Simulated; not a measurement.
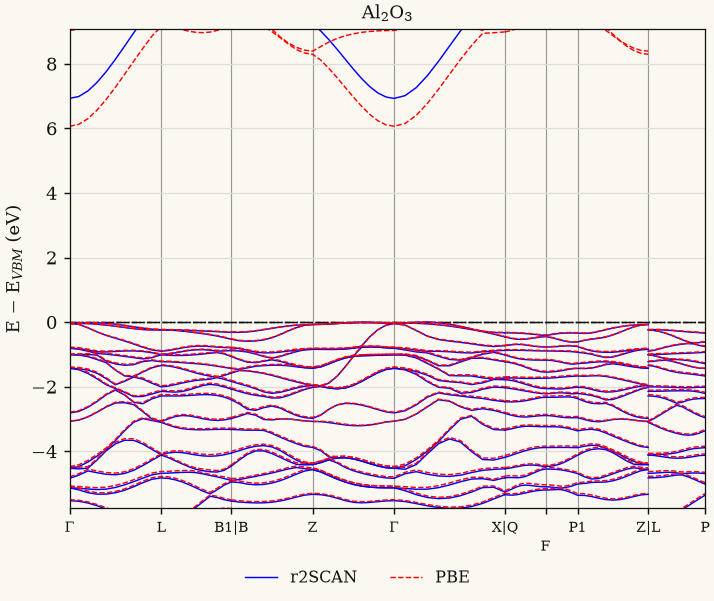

Band structures of Al₂O₃, space group R-3 (No. 148), 10 atoms in the primitive cell (a = 4.798 Å, c = 13.388 Å (hexagonal axes)), by two methods on the same cell. Each is counted from its own valence-band top.

> What changes from one method to the other?

r2SCAN gives a gap of 6.93 eV along the path and PBE gives a gap of 6.06 eV along the path. Over the top 3 filled bands the two differ by 0.01 eV on average.

Settings. r2SCAN: built-in PAW, no spin polarisation, no spin-orbit coupling, 5×5×5 k mesh, 500 eV cutoff, Fermi-Dirac smearing of 0.05 eV. PBE: built-in PAW, no spin polarisation, no spin-orbit coupling, 7×7×7 k mesh, 420 eV cutoff, Fermi-Dirac smearing of 0.05 eV.

In reduced coordinates of the cell that was run, L is (0.5, 0, 0), B1 is (0.5, 0.231, −0.231), B is (0.769, 0.5, 0.231), Z is (0.5, 0.5, 0.5), X is (0.365, 0, −0.365), Q is (0.635, 0.365, 0), F is (0.5, 0.5, 0), P1 is (0.635, 0.635, 0.231) and P is (0.769, 0.365, 0.365). Bands are joined in order of energy. The cell is at 8 GPa in PBE and 1 GPa in r2SCAN. LDA, GGA and most meta-GGA functionals understate gaps. The usual form of Al2O3 is corundum. r2SCAN: the PAW data sets were made with another functional.

Wall times with 10 atoms in the input: PBE band structure, 12 s on 4 threads of Arm Neoverse N1; r2SCAN band structure, 12 s on 4 threads of Arm Neoverse V2. The times give a sense of scale, and aren't a controlled comparison. The hosts were shared with other jobs. The program was a development build.
